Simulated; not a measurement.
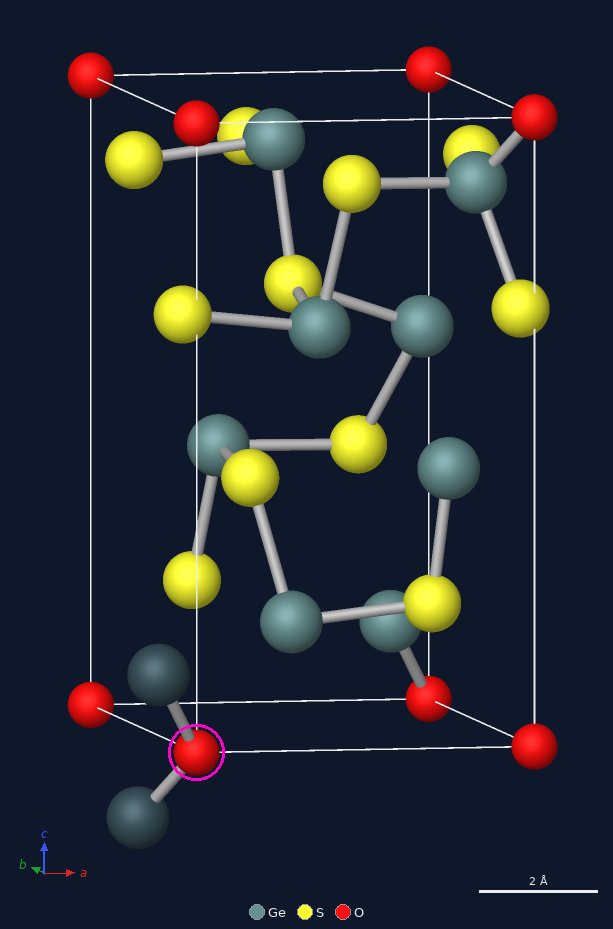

View slightly off an axis, drawn as a ball-and-stick model. One simulation cell is framed, with atoms on its boundary repeated. The neighbours of the ringed atom that lie outside the box are added in fainter colours.

Pairs joined by sticks: Ge–O up to 2.42 Å, Ge–S up to 2.93 Å (cut-off distances).

The composition is Ge8S8O.

Describe the bonded network.

Answer. The bonds build a three-dimensional framework.

One atom is circled. What is it, and what surrounds it?

Answer. It is the only oxygen atom in the cell, bonded to two Ge in a bent arrangement at about 1.8 to 1.9 Å.

Starting structure: a structure listed in the Materials Project, repeated into a supercell with a point defect put in. Later steps of the study changed the cell or its atoms. The atoms were relaxed in a fixed cell with DFT PBE, scalar-relativistic, plane waves, PAW.

A run of the PBE relaxation behind this (17 atoms in its input) took 65 s on 4 threads of AMD EPYC 9R45 (Zen 5), with a peak memory of 1.1 GiB. The host was shared, and the program was a development build.
